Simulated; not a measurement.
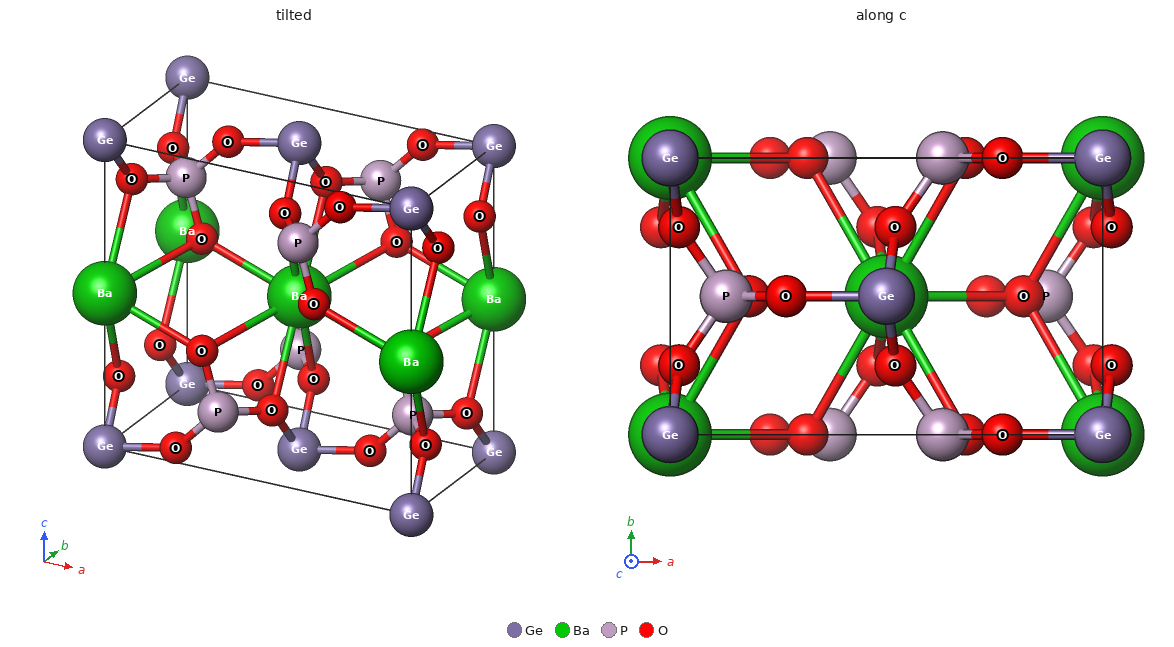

This ball-and-stick model is shown slightly off an axis and along the c axis. Atoms at the boundary of the conventional unit cell (the box) are drawn once for each face, edge or corner they touch. Cell: a = 8.05 Å, b = 5.13 Å, c = 7.80 Å, α = 90.00°, β = 94.95°, γ = 90.00°.

Note that this is a measured structure from the Crystallography Open Database, scaled to 103.3 % of the listed volume, and that it hasn't been relaxed. It was run through an electronic-structure code as a DFT input.

Q: Describe the arrangement of the atoms.

A: Formula: BaGeP2O8. The atoms follow space group C2/m (No. 12); the Bravais lattice is base-centred monoclinic. One cell contains 2 Ba, 2 Ge, 4 P, 16 O, 24 atoms in all. Each Ge has six O in an octahedral arrangement at about 1.9 Å. Ba is linked to ten O at about 2.8 to 3.1 Å. Each P has four O in a tetrahedral arrangement at about 1.5 Å. O takes three kinds of site: 4i with one Ge and one P in a bent arrangement (about 1.9 Å to Ge, 1.5 Å to P); 4i with three Ba and one P in a distorted tetrahedral arrangement (about 2.8 to 3.1 Å to Ba, 1.6 Å to P); 8j with one P, one Ge and one Ba (about 1.6 Å to P, 1.9 Å to Ge, 2.8 Å to Ba). With all bonds counted the structure is a three-dimensional framework. Leaving out the bonds to Ba, what remains is GeP2O8 layers parallel to (001).

The calculation used an electronic-structure code, DFT, PAW plane waves, r2SCAN, with a cutoff energy of 500 eV, k-points about 0.27 Å⁻¹ apart, Methfessel-Paxton smearing of 0.12 eV, no spin polarisation.

Q: Is the electronic structure metallic or gapped?

A: An insulator at this level, with a gap of 4.99 eV on the k-mesh.

Q: State the Bader charges by element.

A: Ba +1.72 e; Ge +2.69 e; P +3.84 e; O -1.55 to -1.50 e.

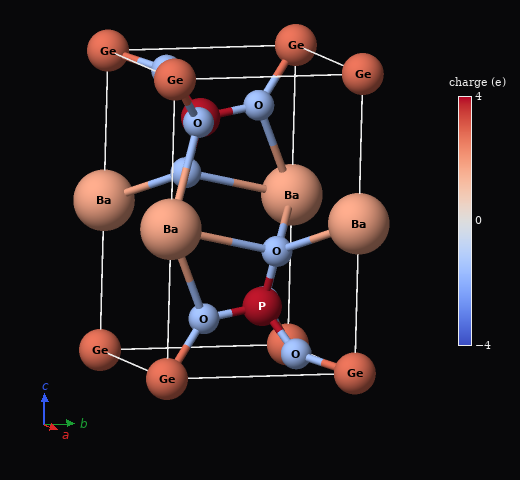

The atoms coloured by those charges. The run's cell of 12 atoms is drawn, so axes and origin can differ from the first picture.

Q: Can this geometry be taken as optimised?

A: No. The largest force is 1.95 eV/Å, on O. The pressure is -5.3 GPa, so the cell would contract. The stress isn't hydrostatic: its largest component is 7.2 GPa in size.

Time and hardware: the run behind this (12 atoms in its input) needed 3.1 min of wall time on one thread (processor not recorded). The program was a development build.
